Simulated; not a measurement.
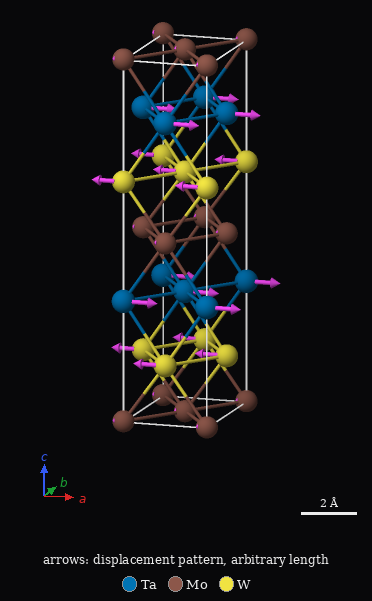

One vibrational mode of a crystal of TaMoW at the zone centre. The pink arrows are the displacements of the atoms (eigenvector over the root of the mass), of arbitrary overall length and sign. Style: ball-and-stick. Shown: the conventional cell (4 times the calculation's cell), slightly off an axis. Lengths and directions refer to the drawn axes.

Method: DFT PBE, scalar-relativistic, plane waves, PAW.

Input
```yaml
crystal:
  lattice:
    - [0.0, 2.2946420159, 6.7730871169]
    - [1.6048091956, 0.0, 6.7730871169]
    - [1.6048091956, 2.2946420159, 0.0]
  atoms:
    - { symbol: Ta, position: [0.6662691438, 0.6662691438, 0.3337308562] }
    - { symbol: Mo, position: [0.9976139067, 0.9976139067, 0.0023860933] }
    - { symbol: W, position: [0.3361179295, 0.3361179295, 0.6638820705] }
basis:
  ecutwfc: 420
kpoints:
  mp_grid: { grid: [18, 18, 18] }
hamiltonian:
  xc: pbe
scf:
  occupations: { method: fermi_dirac, width: 0.15 }
output:
  eigenvalues: true
phonons:
  method: dfpt
  eigenvectors: true
```

Launched with:
```bash
dft run input.yaml --threads 4 --pin off --max-ram 8192MiB --backend cpu --events-out ev --progress --plain --runs-dir out
```

The frequencies depend somewhat on the k-mesh and the smearing.

Question: What mode is this, and where does it lie in the spectrum?

Answer: This is the B₁ mode at 3.58 THz, optical level 2 of 6, counted from below, infrared- and Raman-active by symmetry. The Ta sublattice moves against the W and Mo sublattices, along a; the kinetic energy is shared as Ta 53 %, W 47 %. The crystal is a metal, so free carriers screen the infrared response.

Time and hardware: a run of the PBE phonon calculation behind this needed 33 min (wall time) on 4 threads of Arm Neoverse V2, with a peak memory of 7.7 GiB. The host was shared, so the time is rough. The program was a development build.
